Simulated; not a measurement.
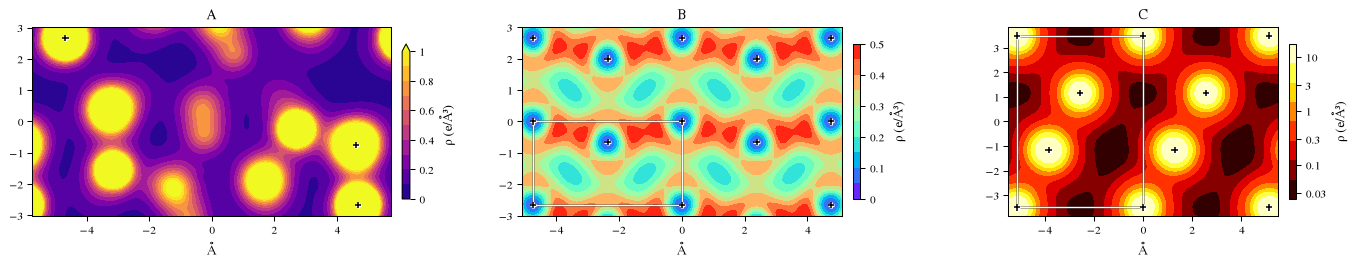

The valence pseudo-density of 3 systems, each on a plane through atoms (crosses mark nuclei in the plane).

All numbers below come from an electronic-structure code, Kohn-Sham DFT of a periodic cell, PBEsol, built-in PAW.

System 1: Si, the (100) plane of the standardised cell. Space group P-1; a structure from a database of computed crystals, not necessarily the ambient phase; changed on purpose from its base cell (atoms moved at random by about 0.05 A).

```yaml
crystal:
  lattice:
    - [0.00000, -4.74274, -2.65853]
    - [4.74274, 0.00000, 0.00000]
    - [0.00000, 0.00000, 2.65853]
  atoms:
    - { symbol: Si, position: [0.75200, 0.00000, 0.12499] }
    - { symbol: Si, position: [0.25200, 0.50000, 0.12499] }
    - { symbol: Si, position: [0.74949, 0.50149, 0.87501] }
    - { symbol: Si, position: [0.24949, 0.00149, 0.87501] }
```

System 2: Te$_{2}$Pd, the (110) plane of the conventional cell. Space group P-3m1; not relaxed (largest force 0.7 eV/Å); computed pressure about 2 GPa in this cell.

System 3: GaN, the (111) plane of the conventional cell. Space group P6₃mc; a cell that goes back to a database of computed crystals (as listed there, or changed since), not necessarily the ambient phase; not relaxed (largest force 0.4 eV/Å); computed pressure about −3 GPa in this cell.

```
Ga N
1.0
     3.18998    0.00000    0.00000
    -1.59499    2.76261    0.00000
     0.00000    0.00000   10.28733
Ga N
4 4
Direct
  0.00000 0.00000 0.78587
  0.66667 0.33333 0.03735
  0.33333 0.66667 0.53735
  0.00000 0.00000 0.28587
  0.00000 0.00000 0.09304
  0.66667 0.33333 0.34374
  0.00000 0.00000 0.59304
  0.33333 0.66667 0.84374
```

### Match each panel to its system.

Panel A is system 3, GaN: the plane holds Ga and N. Ga–N (1.93 Å): ρ is about 0.78 e/Å³ halfway. Panel B is system 1, Si: the plane holds Si. Si–Si (2.47 Å): ρ is about 0.44 e/Å³ halfway. Panel C is system 2, Te$_{2}$Pd: the plane holds Te and Pd. Te–Pd (2.66 Å): ρ is about 0.45 e/Å³ halfway.

Time and hardware: 3 timed runs behind this (PBEsol single point; inputs of 2 to 8 atoms) needed 2.2 to 9.2 s of wall time each, on 1 to 4 threads of Intel Xeon 6975P-C (Granite Rapids) or Intel Xeon at 2.3 GHz. Launch command of the longest: `dft run input.yaml --threads 1 --pin off --max-ram 3584MiB --backend cpu --events-out ev --progress --plain --runs-dir out`. The hosts were shared with other jobs. The program was a development build.
